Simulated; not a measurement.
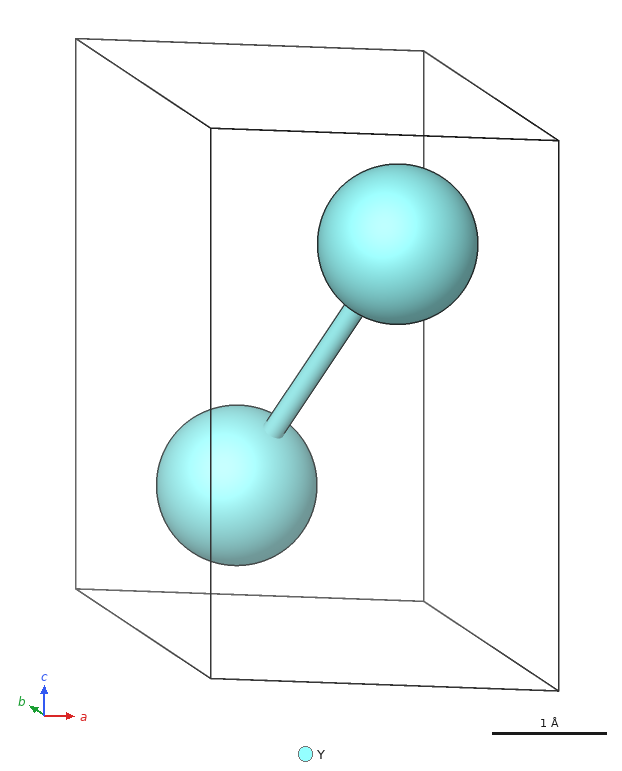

A ball-and-stick rendering, viewed slightly off an axis. One conventional unit cell is framed, with atoms on its boundary repeated.

How many atoms make up the cell?

2 (yttrium), counting shared atoms by their share.

Which of the Bravais lattices applies?

Primitive hexagonal.

Which prototype does it follow?

Hexagonal close-packed (Mg type).

How do the bonded atoms link up through the crystal?

The bonds build a three-dimensional framework.

The cell started as a structure as deposited in the Crystallography Open Database. It was relaxed with the program, DFT PBEsol, scalar-relativistic, plane waves, PAW under a constraint or pressure on the cell, so some stress remains.

At this level of theory the run's own cell isn't at rest (compressed, at 30 GPa), so its distances can differ from those at equilibrium, the more so the softer the solid.

Time and hardware: the run behind this (2 atoms in its input) took 42 s of wall time on one thread of Arm Neoverse V1, with a peak memory of 0.4 GiB. The host was shared, so the time is rough. The program was a development build.
